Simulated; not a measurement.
## Run report: Si$_{14}$H$_{5}$, geometry relaxation (part 1 of 5)

System: Si$_{14}$H$_{5}$ (slab, 19 atoms in the cell).
Method: DFT RPBE, scalar-relativistic, plane waves, PAW, spin-polarised.

The structure derives from an entry of the Crystallography Open Database. The input holds or restrains some coordinates. Forces given for the steps count only the free coordinates. Figures and captions count atoms from 1; the log counts them from 0 in places.

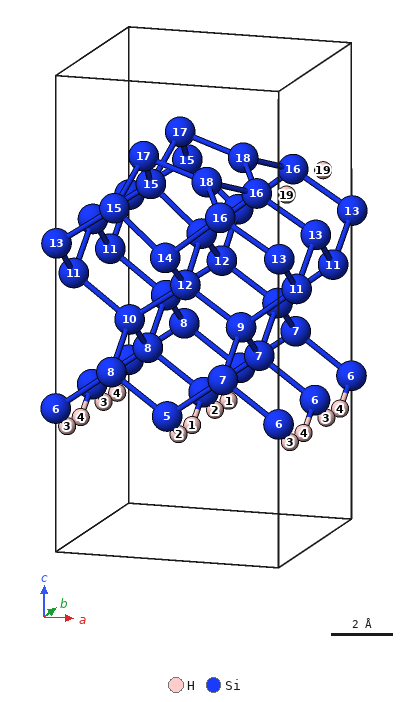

Figure 1. The structure as given in the input (ball-and-stick view of the 1 × 2 repeat of the cell, with the vacuum cut short, seen slightly off an axis; atoms are numbered from 1 in the order of the input). An atom can appear more than once, as a periodic image.

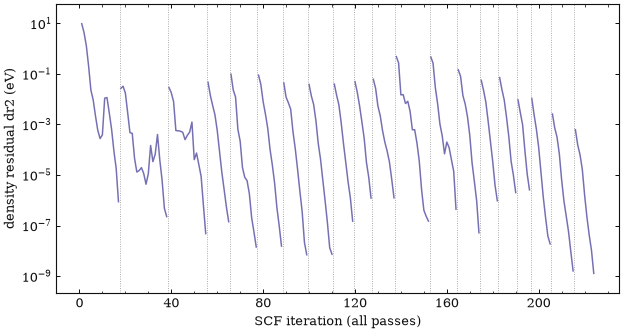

Figure 2. Convergence of the self-consistent field: density residual dr2 against the SCF iteration. The dotted lines part the SCF passes of the relaxation: geometry steps, rejected trials and re-solves on a re-selected basis. The 20 passes take 6 to 21 iterations each, 224 in all.

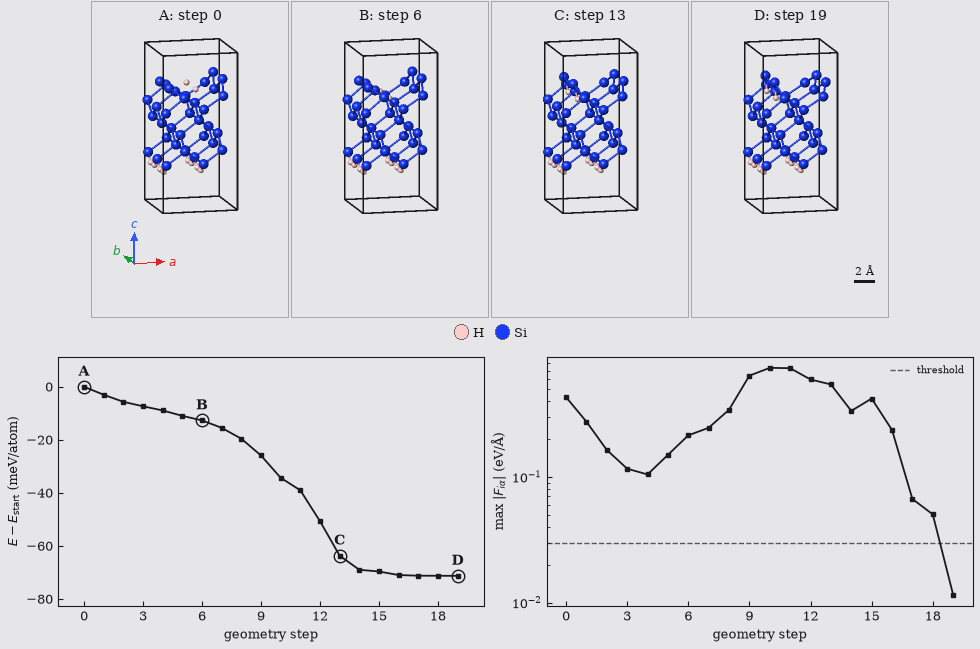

Figure 3. Frames of the restrained relaxation (ball-and-stick view of the 1 × 2 repeat of the cell, with the vacuum cut short (origin shifted), seen slightly off an axis) above the curves, on which the letters mark them (the first geometry is step 0 here and step 1 in the log).

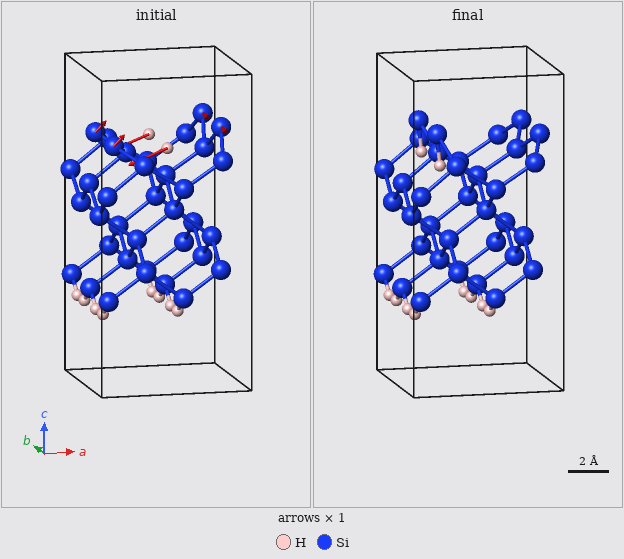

Figure 4. Before (left) and after (right) the restrained relaxation, at one scale (ball-and-stick view of the 1 × 2 repeat of the cell, with the vacuum cut short (origin shifted), seen slightly off an axis). The red arrows give the displacements, at true length. After 19 geometry steps the energy has fallen by 71.3 meV per atom. The largest force component goes from 0.43 to 0.012 eV/Å. The atom that moves furthest is H19 (2.21 Å). Largest moves by element: H 2.21 Å, Si 0.83 Å. The cell doesn't change. Distances before and after: Si18–H19 2.799 → 1.623 Å, Si17–Si18 2.319 → 2.449 Å, Si14–Si16 2.435 → 2.361 Å, Si15–Si17 2.419 → 2.349 Å. New bonds form: Si18–H19 (2.80 → 1.62 Å). Among the angles that change: Si16–Si18–Si17 122.9° → 100.0°, Si15–Si17–Si18 88.4° → 110.4°, Si14–Si16–Si18 79.5° → 99.9°. (Atoms are counted from 1 in the order of the input.)

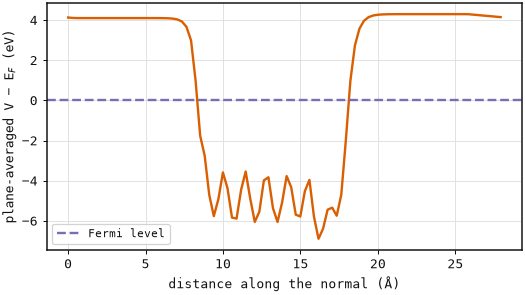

Figure 5. Plane average of the electrostatic potential energy of an electron across the cell, from the Fermi level. The vacuum level lies 4.30 eV above the Fermi level on the upper side and 4.10 eV on the lower.

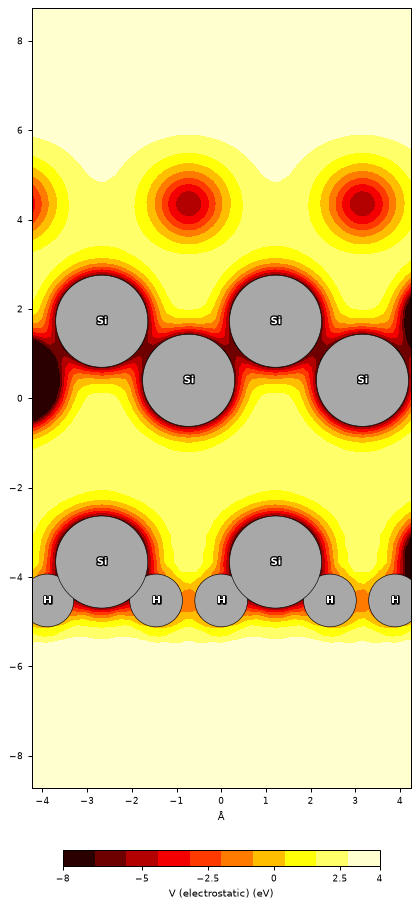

Figure 6. Electrostatic potential (local pseudopotential plus Hartree) felt by an electron on the (100) plane of the calculation cell, a cut from vacuum to vacuum. Grey discs, where drawn, cover atomic cores. The section cuts through H and Si sites. In a PAW calculation such maps are meaningful between the atoms, not at the nuclei.

The input and output of the run follow.

Input file:
```yaml
crystal:
  lattice:
    - [7.7809171445, 0.0, 0.0]
    - [0.0, 3.8904585722, 0.0]
    - [0.0, 0.0, 28.2132349151]
  atoms:
    - { symbol: H, position: [0.5, 0.6872900771, 0.3012770434] }
    - { symbol: H, position: [0.5, 0.3127099229, 0.3012770434] }
    - { symbol: H, position: [0.0, 0.3127099229, 0.3012770434] }
    - { symbol: H, position: [0.0, 0.6872900771, 0.3012770434] }
    - { symbol: Si, position: [0.5, 0.0, 0.3317707462] }
    - { symbol: Si, position: [0.0, 0.0, 0.3317707462] }
    - { symbol: Si, position: [0.75, 0.0, 0.3805239226] }
    - { symbol: Si, position: [0.25, 0.0, 0.3805239226] }
    - { symbol: Si, position: [0.75, 0.5, 0.429277099] }
    - { symbol: Si, position: [0.25, 0.5, 0.429277099] }
    - { symbol: Si, position: [-0.0005413804, 0.5, 0.4804392132] }
    - { symbol: Si, position: [0.5003387784, 0.5, 0.4756442508] }
    - { symbol: Si, position: [0.0036814755, 0.0, 0.5309802991] }
    - { symbol: Si, position: [0.4914868466, 0.0, 0.5227578473] }
    - { symbol: Si, position: [0.2634414468, 0.0, 0.5782643979] }
    - { symbol: Si, position: [0.73839624, 0.0, 0.5758095454] }
    - { symbol: Si, position: [0.3132275249, 0.5, 0.6273601379] }
    - { symbol: Si, position: [0.5960669362, 0.5, 0.6014562052] }
    - { symbol: H, position: [-0.0453527694, 0.5, 0.5933335542], spin: 1.0 }
basis:
  ecutwfc: 420
kpoints:
  mp_grid: { grid: [4, 7, 1] }
hamiltonian:
  xc: rpbe
scf:
  occupations: { method: gaussian, width: 0.05 }
output:
  forces: true
  eigenvalues: true
  populations: true
  write_density: true
  write_potential: true
  elf: true
  volumetric_format: npy
magnetization:
  spin_polarized: true
relax:
  adjacent_minimum: "off"
  f_tol: 0.03
  max_steps: 70
  constraints: [{ sites: [0, 1, 2, 3, 4, 5, 6, 7, 8, 9] }]
efield:
  axis: 3
  dipole_correction: true
```

Command:
```bash
dft run input.yaml --threads 2 --pin off --max-ram 5120MiB --backend cpu --events-out ev --progress --plain --runs-dir out
```

Output:
```
Engine: dft, x86_64-unknown-linux-gnu
Pseudopotentials: kind: paw
Pseudopotential: H, paw, valence charge 1, recommended cutoff 420 eV (normal), H.paw
Pseudopotential: Si, paw, valence charge 4, recommended cutoff 420 eV (normal), Si.paw
Functional definition: RPBE
  parameter kappa = 0.804
  parameter beta = 0.06672455060314922
  exchange = rpbe_x(kappa = kappa, mu = beta*pi^2/3)
  correlation = pbe_c(beta = beta)
Crystal: 19 atoms, lattice volume = 854.052 Å³
Basis set: ecut = 420 eV, 16777 PW (Γ), exchange–correlation on 108×54×384 points (8 copies of the dense FFT grid, shifted against one another)
Bands: 50, of which v1, the nominal top of the filled ones, is band 31 counted from 1 (30 counted from 0)
Symmetry: 2 space group operations
k-points: 12 of 28 (time reversal used)
Non-local potential: H, projectors of the file, l = 0: 2, l = 1: 1
Non-local potential: Si, projectors of the file, l = 0: 2, l = 1: 2, l = 2: 2
PAW form: soft (Blöchl's): semilocal exchange-correlation on the pseudo side does not see the compensation charge
PAW frozen core: Si, regenerated for the run's functional, and the local potential with it (the file was generated under x = pbe(κ = 0.804, μ = 0.2195149727645171), c = pbe(β = 0.06672455060314922))
PAW one-centre angular grid: H, 110 points (default); XC on 64 Gauss nodes
PAW one-centre angular grid: Si, 110 points (default); XC on 64 Gauss nodes
Starting moments: Σ|m| = 1 μB on 1 of 19 sites
Initial wavefunctions: pseudopotential atomic-orbital guess
Functional: x = rpbe, c = pbe(β = 0.06672455060314922)
```

Run time: the RPBE relaxation behind this (19 atoms in its input) took 23 min of wall time on 2 threads of Intel Xeon Platinum 8488C (Sapphire Rapids), with a peak memory of 1.5 GiB. The host was shared, and the program was a development build.
